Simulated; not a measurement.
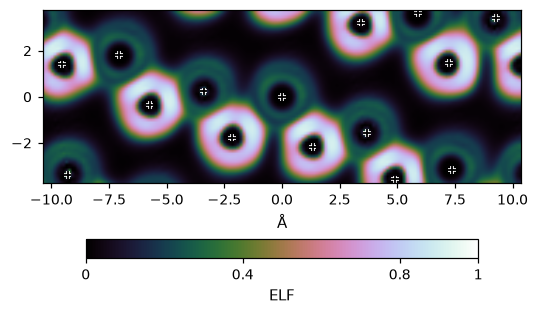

The ELF on a plane through atoms (crosses mark nuclei in the plane).

These are results of DFT PBEsol, scalar-relativistic, plane waves, PAW, not measurements.

Candidates:
A. CoO, a = 4.17 Å, b = 4.17 Å, c = 4.17 Å, α = 90.00°, β = 90.00°, γ = 90.00°. Space group Fm-3m; spin-polarised.
B. InGaP2, a = 20.05 Å, b = 4.00 Å, c = 6.96 Å, α = 90.00°, β = 102.19°, γ = 90.00°. Space group Cm; a cell that goes back to a database of computed crystals (as listed there, or changed since), not necessarily the ambient phase; not relaxed (largest force 1.4 eV/Å).

Question: Which candidate gave the map?

Answer: Candidate B: InGaP2 on the (010) plane of the conventional cell, which holds In, Ga and P. Ga–P (2.35 Å): the ELF peaks at about 0.90 in the valence shell of P, 0.9 Å from its nucleus, and is about 0.75 at the midpoint. In–P (2.49 Å): the ELF peaks at about 0.90 in the valence shell of P, 0.8 Å from its nucleus, and is about 0.55 at the midpoint.

Timing: of two timed runs behind this (PBEsol single point; inputs of 2 to 12 atoms), the shorter took 15 s of wall time and the longer 68 s, on 2 threads of Arm Neoverse V1 or Intel Xeon 6975P-C (Granite Rapids). The hosts were shared with other jobs. The program was a development build.
